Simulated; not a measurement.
Take the following structure.

```cif
data_structure
_symmetry_space_group_name_H-M 'P 1'
_symmetry_Int_Tables_number 1
_cell_length_a 4.2350
_cell_length_b 4.2350
_cell_length_c 4.1830
_cell_angle_alpha 90.000
_cell_angle_beta 90.000
_cell_angle_gamma 120.000
_cell_volume 64.97
loop_
_atom_site_label
_atom_site_type_symbol
_atom_site_fract_x
_atom_site_fract_y
_atom_site_fract_z
_atom_site_occupancy
Sm1 Sm 0.00000 0.00000 0.00000 1
Ga1 Ga 0.33333 0.66667 0.50000 1
Ga2 Ga 0.66667 0.33333 0.50000 1
```

Interpret the file: composition, symmetry and coordination.

Answer. This is SmGa2. Space group P6/mmm (No. 191), lattice primitive hexagonal. The prototype is AlB₂ type. Counting shared atoms by their share gives 1 Sm, 2 Ga, or 3 atoms. About every Sm there are twelve Ga at 3.22 Å. Ga bonds to six Sm and three Ga (3.22 Å to Sm, 2.45 Å to Ga). The bonds build a three-dimensional framework.

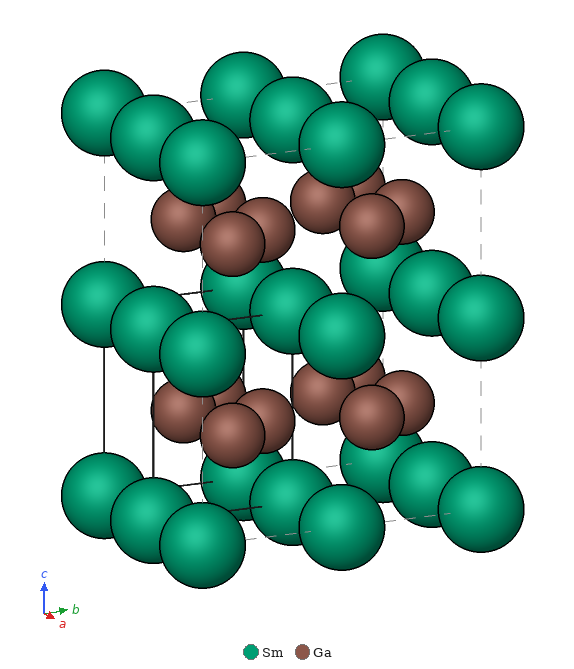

The figure gives a spheres-only picture of the atoms, viewed slightly off an axis. Shown are 2×2×2 repeats of the conventional unit cell, one of them outlined in solid lines. Colours: samarium teal, gallium brown.

Origin of the cell: a structure as deposited in the Crystallography Open Database. Earlier steps of the study may have refined or changed the cell and positions. It was the input of a calculation with the program.

At this level of theory the cell isn't at rest (compressed, at 5 GPa), so its distances can differ from those at equilibrium, the more so the softer the solid.

The run behind this (3 atoms in its input) took 8.3 min of wall time on one thread (processor not recorded). The program was a development build.
